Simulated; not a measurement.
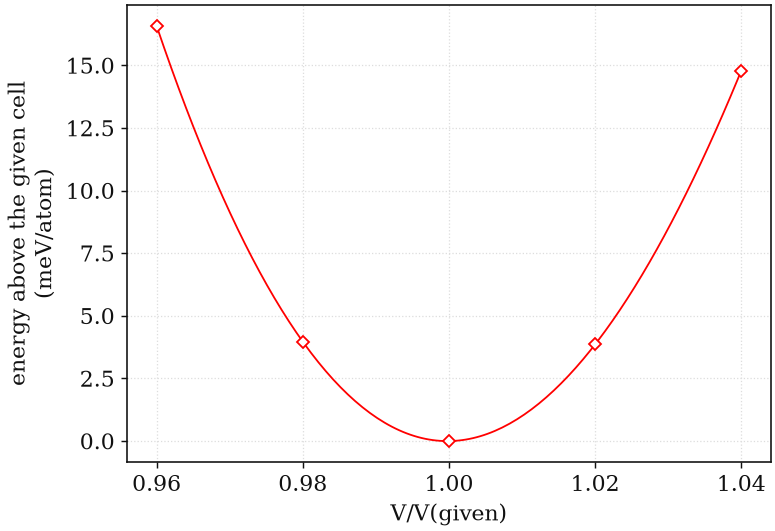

The picture above shows the energy above the given cell against V/V(given).

Method: plane-wave density functional theory, PAW datasets, Gaussian smearing 0.05 eV: equation of state, the given zero-pressure cell scaled in volume with shape and atoms relaxed. Level: r2SCAN with D4, no spin polarisation. The state reached is without moments.

Question: For which of these solids was it computed?
A. Nb₃Si, Pm-3m (No. 221), 16.6 Å³/atom
B. LaAlGe, I4_1md (No. 109), 23.3 Å³/atom
C. PtS₂, P-3m1 (No. 164), 18.9 Å³/atom

Answer: A, Nb₃Si: energy above the given cell from 0.00 meV/atom to 16.58 meV/atom. The others give: LaAlGe, energy above the given cell from 0.00 meV/atom to 9.93 meV/atom; PtS₂, energy above the given cell from 0.00 meV/atom to 2.45 meV/atom.

For LaAlGe, limits of the calculation: no spin-orbit coupling, which matters for these elements.

For PtS₂, limits of the calculation: no spin-orbit coupling, which matters for these elements.

Time and hardware: 15 of the runs behind this (inputs of 3 to 6 atoms) took 1.5 to 40 s of wall time each (median 13 s), on 4 to 8 threads of Arm Neoverse N1 or Arm Neoverse V1. The hosts were shared with other jobs. The program was a development build.
